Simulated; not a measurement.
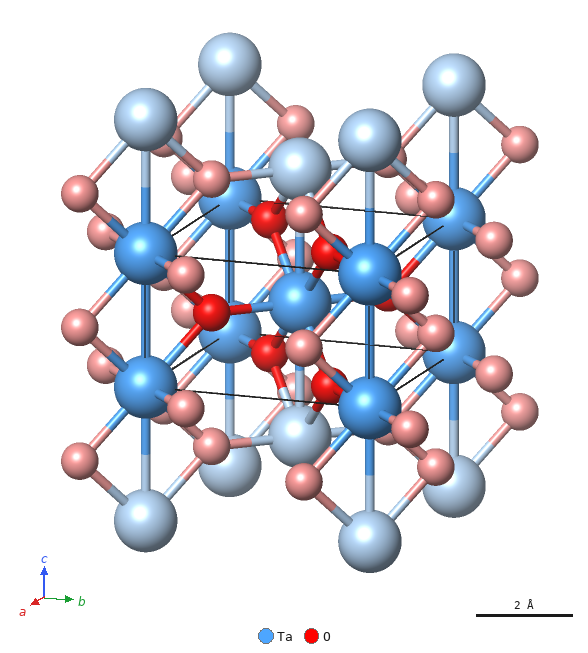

Drawn in the ball-and-stick manner and seen slightly off an axis. Lines trace the edges of the conventional unit cell. Bonded atoms from the next cells complete the picture, in fainter colours.

TaO₂, rutile, space group P4_2/mnm (No. 136), a = 4.996 Å, b = 4.996 Å, c = 2.878 Å, α = 90.00°, β = 90.00°, γ = 90.00°. Starting structure: a structure listed in the Materials Project. Earlier steps of the study may have refined or changed the cell and positions. The program was used for an electronic-structure calculation on it.

This one geometry was computed with an electronic-structure code (DFT, plane waves, PAW) at four levels of theory: PBE with spin-orbit coupling, PBE, r2SCAN and PBEsol.

**Which level gives the highest pressure at this volume, and what does that say about its equilibrium volume?**

Highest: PBE with spin-orbit coupling (-0.1 GPa) and PBE (0.0 GPa), which points to the largest equilibrium volume. Lowest, with the smallest volume: PBEsol (-7.2 GPa). Levels within 0.5 GPa of each other can't be told apart.

**How does the band gap change with the level of theory?**

All levels give a metal.

**Collect the results in a table.**

| level | cutoff (eV) | k-mesh of the run's cell | gap (eV) | pressure (GPa) |
| --- | --- | --- | --- | --- |
| PBE with spin-orbit coupling | 420 | 8×8×12 | metal | -0.1 |
| PBE | 420 | 8×8×12 | metal | 0.0 |
| r2SCAN | 500 | 8×8×12 | metal | -5.7 |
| PBEsol | 420 | 8×8×12 | metal | -7.2 |

Gaps are taken on the k-mesh, the band path or extra points of each run.

Wall time of the runs with 6 atoms in the input: PBEsol single point, 2.5 min; PBE single point, 2.8 min; r2SCAN single point, 3 min; PBE single point with spin-orbit coupling, 3.5 min. They ran on one thread of Intel Xeon at 2.7 GHz. Launch command: `dft run input.yaml --threads 1 --pin off --max-ram 2560MiB --backend cpu --events-out ev --progress --plain --runs-dir out`. The times give a sense of scale, and aren't a controlled comparison. The hosts were shared, and the program was a development build.
